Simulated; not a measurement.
System: zincblende SiC, space group F-43m, 2 atoms in the primitive cell.

```cif
data_structure
_symmetry_space_group_name_H-M 'F-43m'
_symmetry_Int_Tables_number 216
_cell_length_a 4.3580
_cell_length_b 4.3580
_cell_length_c 4.3580
_cell_angle_alpha 90.000
_cell_angle_beta 90.000
_cell_angle_gamma 90.000
_cell_volume 82.77
loop_
_atom_site_label
_atom_site_type_symbol
_atom_site_symmetry_multiplicity
_atom_site_Wyckoff_symbol
_atom_site_fract_x
_atom_site_fract_y
_atom_site_fract_z
_atom_site_occupancy
Si1 Si 4 a 0.00000 0.00000 0.00000 1
C1 C 4 c 0.25000 0.25000 0.25000 1
```

Method: r2SCAN, all-electron LAPW, no spin polarisation, no spin-orbit coupling, 10×10×10 k mesh, Fermi-Dirac smearing of 0.05 eV.

What does the calculation give for the electronic structure? The path is Γ–X–W–K–Γ–L–U–W.

The bands leave a gap. The gap along this path is 1.72 eV and indirect, from the valence-band top at Γ to the conduction-band bottom at X; the smallest direct gap is 5.06 eV, at X. Three bands meet at the valence-band top at Γ: it is triply degenerate (spin aside). The direct gaps are 10.53 eV at W, 6.82 eV at Γ and 5.06 eV at X.

LDA, GGA and most meta-GGA functionals understate gaps.

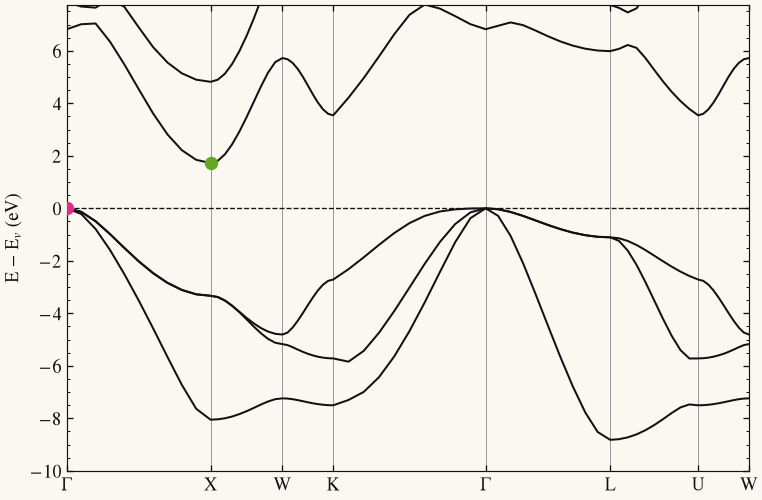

Band structure. Energies are counted from the top of the valence band. The path runs straight from each named point to the next.

Run time: the r2SCAN band structure behind this (2 atoms in its input) took 19 s (wall time) on one thread of Intel Xeon at 2.5 GHz (Skylake/Cascade Lake), with a peak memory of 0.31 GiB. Launch command: `dft run input.yaml --threads 1 --pin off --max-ram 3072MiB --backend cpu --events-out ev --progress --plain --runs-dir out`. The host was shared with other jobs. The program was a development build.
